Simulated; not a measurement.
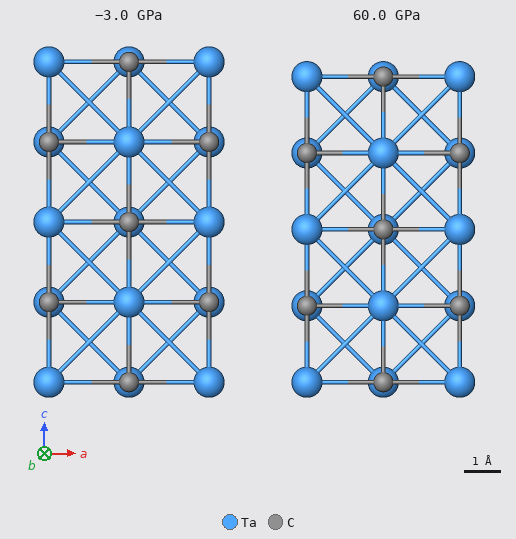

Crystalline TaC (set up in Fm-3m), relaxed (cell and atoms) at several target pressures. The picture shows the first and the last member. The picture is a ball-and-stick view of the conventional cell (4 times the calculation's cell), repeated 1 × 1 × 2 with one cell outlined, seen along the b axis. Lengths and directions refer to the drawn axes.

Computed with an electronic-structure code: DFT PBEsol, scalar-relativistic, plane waves, PAW. (plane-wave cutoff 420 eV; k-point mesh 16 × 16 × 16 at −3.0 to 30.0, 18 × 18 × 18 at 60.0 GPa; occupations gaussian; smearing width 0.1 eV; no spin polarisation; cell and atoms relaxed; force threshold 0.008 eV/Å)

```json
{"pressure (GPa)": "−3.0", "volume (Å³/atom)": "11.037", "a (Å)": "4.453"}
{"pressure (GPa)": "0.0", "volume (Å³/atom)": "10.940", "a (Å)": "4.440"}
{"pressure (GPa)": "3.0", "volume (Å³/atom)": "?", "a (Å)": "?"}
{"pressure (GPa)": "8.0", "volume (Å³/atom)": "10.700", "a (Å)": "4.407"}
{"pressure (GPa)": "15.0", "volume (Å³/atom)": "10.509", "a (Å)": "4.381"}
{"pressure (GPa)": "30.0", "volume (Å³/atom)": "10.153", "a (Å)": "4.331"}
{"pressure (GPa)": "60.0", "volume (Å³/atom)": "9.584", "a (Å)": "4.248"}
```

Q: Fill in the missing row.

A: Murnaghan's form V = V₀(1 + B′P/B₀)^(−1/B′), with V₀ = 10.940 Å³ from the row at zero pressure, fits the other rows with B₀ = 345 GPa and B′ = 3.96 (largest miss 0.001 Å³). At 3.0 GPa it gives 10.940 × (1 + 3.96 × 3.0/345)^(−1/3.96) = 10.847 Å³ per atom. The calculation gives 10.844 Å³/atom (a = 4.427 Å). The estimate is 0.003 Å³/atom too high. From the first member to the last: Ta–Ta 3.149 → 3.004 Å, C–Ta 2.226 → 2.124 Å.

The whole series:

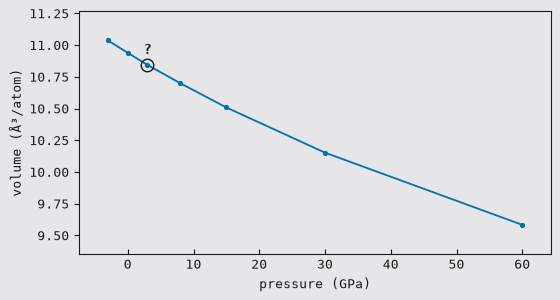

Time and hardware: 7 of the runs behind this (inputs of 2 atoms) took 3.9 to 15 s of wall time each (median 8.9 s), on 1 to 4 threads of Intel Xeon Platinum 8488C (Sapphire Rapids). Of these: PBEsol cell relaxation, 3.9 s on 4 threads. Launch command of the longest: `dft run input.yaml --threads 1 --pin off --max-ram 2560MiB --backend cpu --events-out ev --progress --plain --runs-dir out`. The hosts were shared, so the times are rough. The program was a development build.
